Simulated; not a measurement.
```
Y Cu Te
1.0
     4.35820    0.00000    0.00000
    -2.17910    3.77432    0.00000
     0.00000    0.00000    6.90057
Y Cu Te
1 1 2
Direct
  0.00000 0.00000 0.99056
  0.33333 0.66667 0.36533
  0.33333 0.66667 0.74514
  0.66667 0.33333 0.26497
```

Space group P3m1. Spin-orbit coupling, left out here, splits and shifts the levels of such heavy elements, by tenths of an eV up to several eV. The cell comes from a database of computed structures, not from a measurement.

Method: DFT PBE, scalar-relativistic, plane waves, PAW.

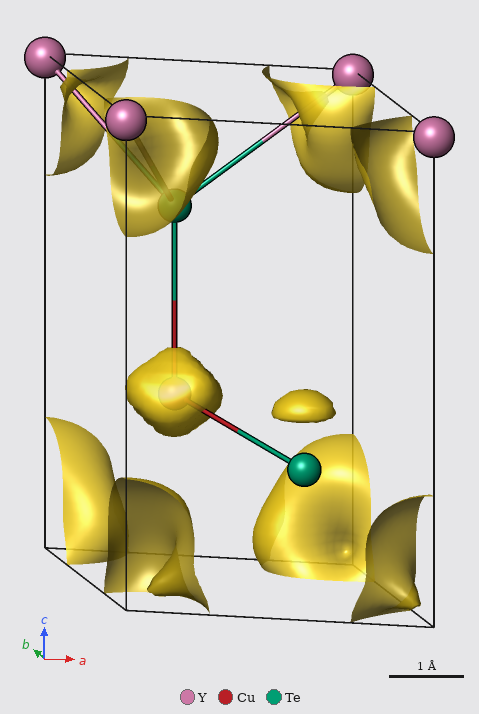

YCuTe2. Density of the Kohn–Sham states from +0.6 to +1.2 eV about the valence-band maximum (the bottom of the conduction band), scaled to one electron a cell: yellow surface at 0.02 1/Å³, in the conventional cell seen slightly off an axis.

In a PAW calculation such maps are meaningful between the atoms, not at the nuclei.

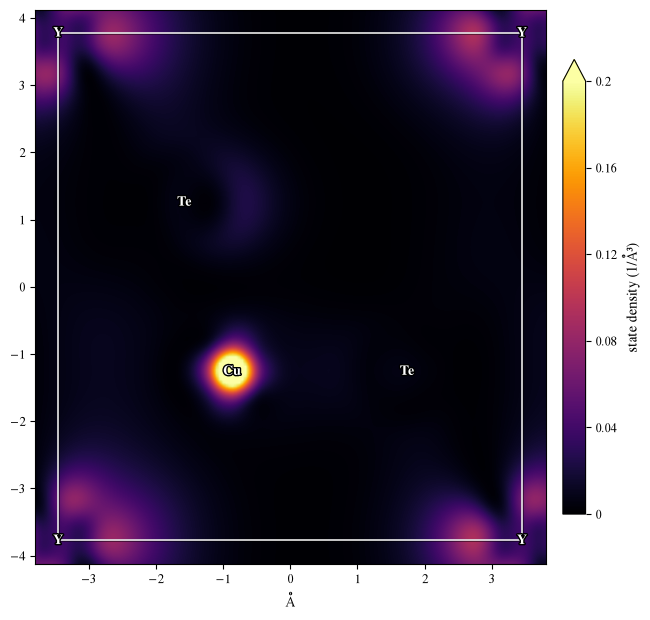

Second picture: a map on the (110) plane of the conventional cell.

What is the character of these states?

Answer. Projected on a minimal set of atomic orbitals (Löwdin), they are Y 4d (75 %) and Te 5p (10 %).
- In space (atomic cells sized by Bader volumes) the density divides as Te about 50 %, Y about 40 % and Cu about 15 %. The two measures disagree here: the projection uses a minimal set of atomic orbitals, while the spatial cells share out diffuse density by volume.
- It nearly vanishes midway along the shortest Cu–Te contact.

Of two timed runs behind this (inputs of 4 atoms), the shorter took 17 s of wall time and the longer 57 s, on one thread of Intel Xeon Platinum 8488C (Sapphire Rapids). Launch command: `dft run input.yaml --threads 1 --pin off --max-ram 2560MiB --backend cpu --events-out ev --progress --plain --runs-dir out`. The hosts were shared, and the program was a development build.
